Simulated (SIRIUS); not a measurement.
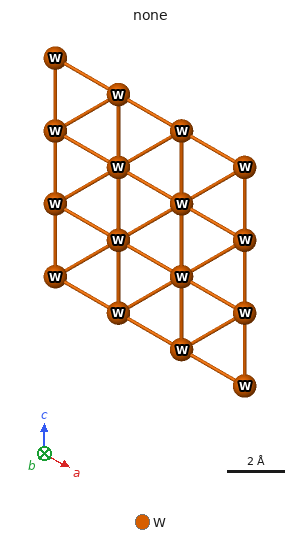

Solid W (set up in Im-3m), relaxed (cell and atoms) with several dispersion corrections. The picture shows the result with none. A ball-and-stick model of the cell of the calculation, repeated 3 × 1 × 3 with one cell outlined, seen along the b axis.

Computed with SIRIUS 7.10.0: PBE, dojo-sr-pbe-0.4.1-standard. (plane-wave cutoff 1030 eV; k-point mesh 8 × 8 × 8; occupations fermi-dirac; smearing width 0.05 eV; optimiser BFGS; no spin polarisation)

| dispersion correction | volume (Å³/atom) | a (Å) |
| --- | --- | --- |
| none | 16.155 | 2.758 |
| D4 | 15.811 | 2.739 |
| D3 | ? | ? |
| D3(BJ) | 15.791 | 2.737 |

Q: One row is withheld. What does the calculation give there?

A: With D3 the volume is the smallest of the series, below D3(BJ) (15.791). The calculation gives 15.772 Å³/atom (a = 2.736 Å). In order of volume: D3 < D3(BJ) < D4 < none; the spread is 2.4 %.

Whether another phase lies lower wasn't checked.

Wall times: PBE+D3(BJ) cell relaxation, 28 s; PBE+D3 cell relaxation, 28 s; PBE cell relaxation, 28 s; PBE+D4 cell relaxation, 31 s. They ran on one thread of Arm Neoverse V1. Each time covers all that its run computed. The hosts were shared, so the times are rough.
